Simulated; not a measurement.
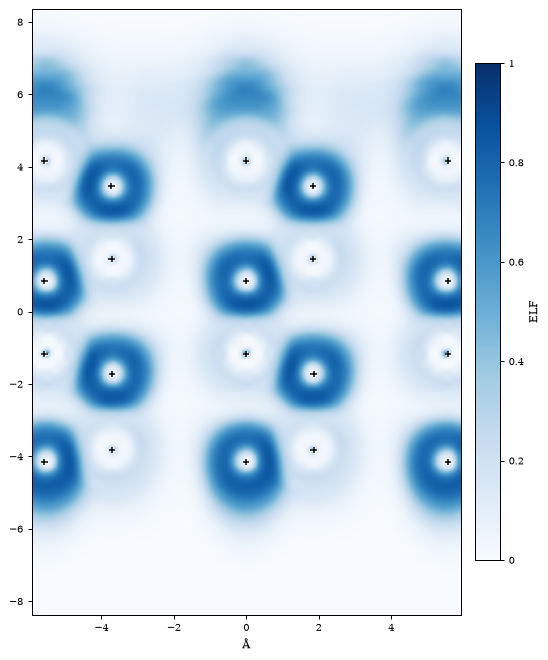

The electron localisation function on a plane through atoms (crosses mark nuclei in the plane).

Level of theory: DFT PBE, scalar-relativistic, plane waves, PAW.

Candidates:
A. GeS$_{2}$, a = 3.52 Å, b = 3.52 Å, c = 12.99 Å, α = 90.00°, β = 90.00°, γ = 90.00°. Space group P4₂/nmc; a cell that goes back to a database of computed crystals (as listed there, or changed since), not necessarily the ambient phase.
B. GaN (slab), a = 5.57 Å, b = 5.57 Å, c = 30.73 Å, α = 90.00°, β = 90.00°, γ = 120.00°. Not relaxed (largest force 1.0 eV/Å).
C. Pd, a = 5.57 Å, b = 5.57 Å, c = 2.79 Å, α = 60.01°, β = 119.99°, γ = 120.00°. Space group Fm-3m.

Which candidate gave the map?

Candidate B: GaN on the (010) plane of the calculation cell, a cut from vacuum to vacuum, which holds N and Ga. Ga–N (1.89 Å): the ELF peaks at about 0.85 in the valence shell of N, 0.6 Å from its nucleus, and is about 0.50 at the midpoint. Ga–N (1.94 Å): the ELF peaks at about 0.85 in the valence shell of N, 0.6 Å from its nucleus, and is about 0.50 at the midpoint.

Wall times: PBE cell relaxation (2 runs, 4 to 6 atoms), 4.8 to 18 s each on 2 to 8 threads; PBE single point (24 atoms), 17 s on 8 threads. They ran on AMD EPYC 9R45 (Zen 5) or Intel Xeon Platinum 8488C (Sapphire Rapids). This isn't a like-for-like benchmark. The hosts were shared, and the program was a development build.
